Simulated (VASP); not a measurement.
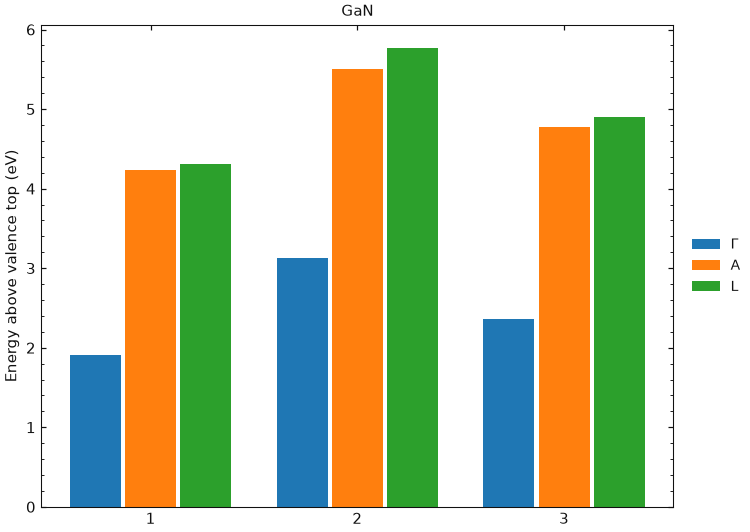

Lowest conduction level at each named k point, counted from the valence-band top at Γ, by several methods on one cell of wurtzite GaN, space group P6_3mc, 4 atoms in the cell; a = 3.181 Å, c = 5.181 Å (hexagonal axes). All runs are without spin-orbit coupling and carry no moments.

Q: Which column is which method? They are r2SCAN, PBEsol and TB-mBJ.

A: 1 is PBEsol; 2 is TB-mBJ; 3 is r2SCAN.

```
method  program  Γ (eV)  A (eV)  L (eV)
PBEsol     VASP    1.91    4.23    4.31
r2SCAN     VASP    2.36    4.78    4.90
TB-mBJ     VASP    3.13    5.50    5.77
```

Q: Does r2SCAN shift these levels rigidly from PBEsol?

A: The shifts are +0.45 eV at Γ, +0.55 eV at A and +0.59 eV at L, and at points that aren't plotted +0.64 eV (M), +0.58 eV (K) and +0.67 eV (H): over the named points that both runs hold, a spread of 0.22 eV on a mean of 0.58 eV, so one shift doesn't describe them.

Settings. PBEsol: VASP PAW PBE potentials, release 64 (Ga_d, N), 12×12×6 k mesh, 520 eV cutoff, Gaussian smearing of 0.02 eV (VASP). r2SCAN: VASP PAW PBE potentials, release 64 (Ga_d, N), 12×12×6 k mesh, 520 eV cutoff, Gaussian smearing of 0.02 eV (VASP). TB-mBJ: VASP PAW PBE potentials, release 64 (Ga_d, N), 12×12×6 k mesh, 520 eV cutoff, Gaussian smearing of 0.02 eV (VASP 6.6.1).

The PAW data sets were made with another functional. The cell was derived from a database entry in an earlier step, so it needn't be the measured one. LDA, GGA and most meta-GGA functionals understate gaps. TB-mBJ: this is a model potential built to give gaps, with no total energy.

Wall time of the runs with 4 atoms in the input: PBEsol band structure, 3 min; r2SCAN band structure, 12 min; TB-mBJ band structure, 12 min. They ran on one MPI rank of Intel Xeon Platinum 8559C (Emerald Rapids). Launch command: `mpirun -np 1 vasp_std > vasp.out`. Each time covers all that its run computed. The hosts were shared, so the times are rough.
